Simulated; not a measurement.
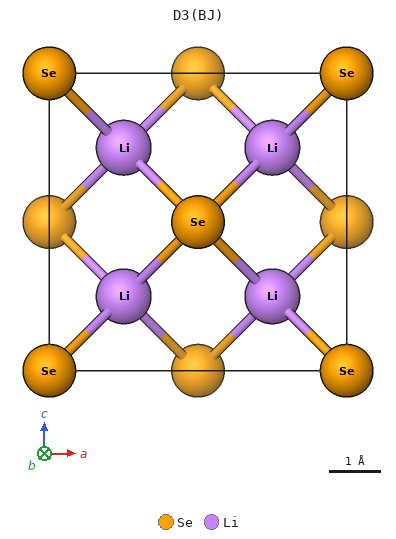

Crystalline Li$_{2}$Se (set up in Fm-3m), relaxed (cell and atoms) with several dispersion corrections. The picture shows the result with D3(BJ). Style: ball-and-stick. Shown: the conventional cell (4 times the calculation's cell), along the b axis. Lengths and directions refer to the drawn axes.

Computed with an electronic-structure code: PBE, built-in PAW. Settings: plane-wave cutoff 420 eV; k-point mesh 8 × 8 × 8; occupations fermi-dirac; smearing width 0.05 eV; no spin polarisation; cell and atoms relaxed; force threshold 0.01 eV/Å.

| dispersion correction | volume (Å³/atom) | a (Å) |
| --- | --- | --- |
| D3(BJ) | 16.730 | 5.855 |
| D3(BJ)-ATM | 16.882 | 5.873 |
| D4 | 17.429 | 5.936 |
| none | ? | ? |

Question: Fill in the missing row.

Answer: With none the volume is the largest of the series, above D4 (17.429). The calculation gives 18.045 Å³/atom (a = 6.005 Å). In order of volume: D3(BJ) < D3(BJ)-ATM < D4 < none; the spread is 7.9 %.

Each member starts from this one structure; whether another phase lies lower wasn't checked.

Timing: 4 timed runs behind this (inputs of 3 atoms) took 1.8 to 3.5 s of wall time each, on 2 threads of Arm Neoverse V2. For example: PBE cell relaxation, 1.8 s; PBE+D3(BJ) cell relaxation, 3.3 s; PBE+D4 cell relaxation, 3.4 s. This isn't a like-for-like benchmark. The hosts were shared, and the program was a development build.
